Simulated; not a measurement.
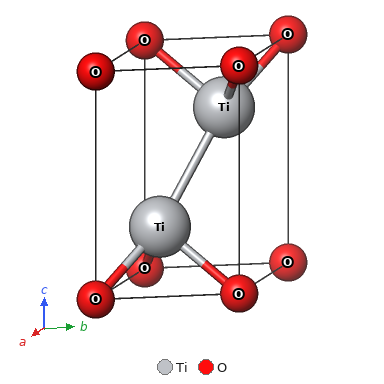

System: Ti₂O, space group P-3m1 (No. 164). The picture shows the conventional cell.

The cell holds 3 atoms.

Calculation: volume and cell lengths of one structure relaxed by several density functionals; plane waves with PAW datasets, Γ-centred k mesh. All runs: no spin polarisation.

```tsv
setting	value
occupations	Gaussian
smearing width	0.1 eV
```

The space group named is that of the starting cell.

What does the calculation give for the volume by functional? The cases: PBE+D3(BJ); PBEsol; PBE.

PBE+D3(BJ) gives 11.881 Å³/atom, PBEsol 11.891 Å³/atom and PBE 12.310 Å³/atom.

```
functional  volume (Å³/atom)
PBE+D3(BJ)            11.881
    PBEsol            11.891
       PBE            12.310
```

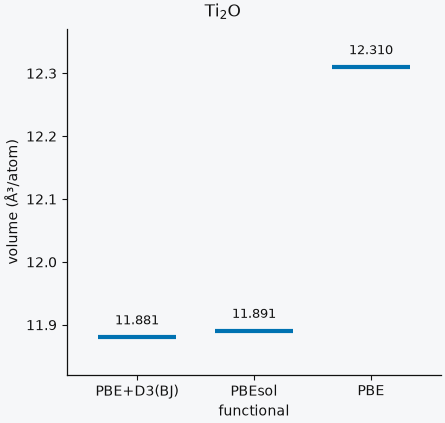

Keep in mind: no spin polarisation, a magnetic state may lie lower.

Timing: 3 of the runs behind this (inputs of 3 atoms) took 66 s to 2.6 min of wall time each, on one thread of Intel Xeon Platinum 8259CL (Skylake/Cascade Lake) or Intel Xeon at 2.7 GHz. The hosts were shared, so the times are rough. The program was a development build.
